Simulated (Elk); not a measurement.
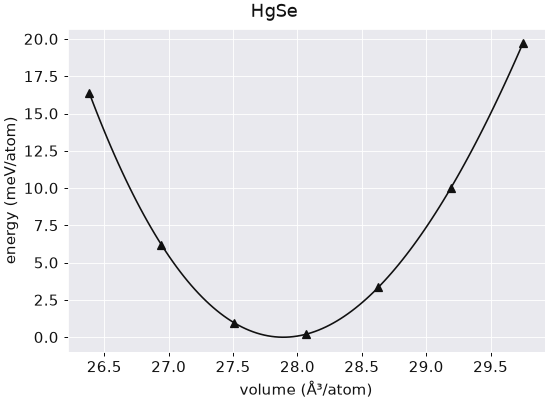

Plotted: energy against volume for HgSe, space group F-43m (No. 216).

Starting cell:
```yaml
crystal:
  lattice:
    - [0.00000, 3.03900, 3.03900]
    - [3.03900, 0.00000, 3.03900]
    - [3.03900, 3.03900, 0.00000]
  atoms:
    - { symbol: Hg, position: [0.00000, 0.00000, 0.00000] }
    - { symbol: Se, position: [0.75000, 0.75000, 0.75000] }
```

Computed with Elk 11.2.3 (patched build): all-electron LAPW DFT, no spin polarisation; energies at scaled volumes of the given cell, shape and fractions fixed, counted from the fit's minimum, third-order Birch-Murnaghan fit. Level: LDA.

- k mesh: 8×8×8
- occupations: Fermi–Dirac
- smearing width: 0.05 eV
- potentials: APW+lo converged
- program settings: rgkmax 10

This calculation gives: equilibrium volume 27.89 Å³/atom and bulk modulus 57.8 GPa.

Now the level changes from LDA to PBEsol. How do these quantities change?

The equilibrium volume rises from 27.89 to 28.86 Å³/atom (+3.5 %) and the bulk modulus falls from 57.8 to 51.7 GPa (−11 %).

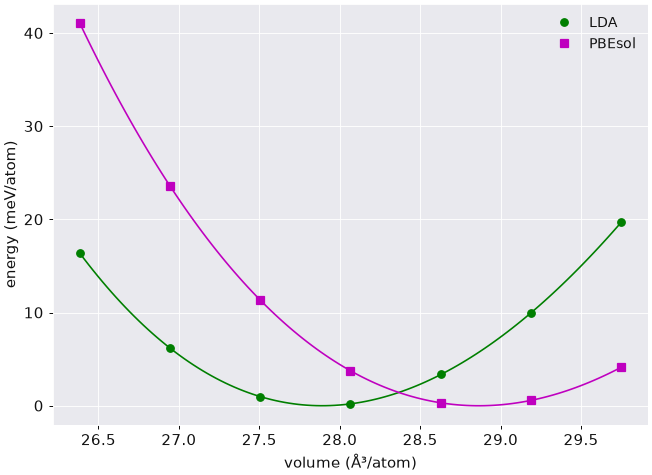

The two results together.

For both, limits of the calculation: spin-orbit coupling left out, heavy elements.

V0 and the bulk modulus come from third-order Birch–Murnaghan fits.

Wall times with 2 atoms in the input: LDA equation of state, 5.4 min; PBEsol single point, 5.7 min. They ran on 4 threads of Intel Xeon 6975P-C (Granite Rapids). Launch command: `OMP_NUM_THREADS=4 elk`. Each time covers all that its run computed. The hosts were shared with other jobs.
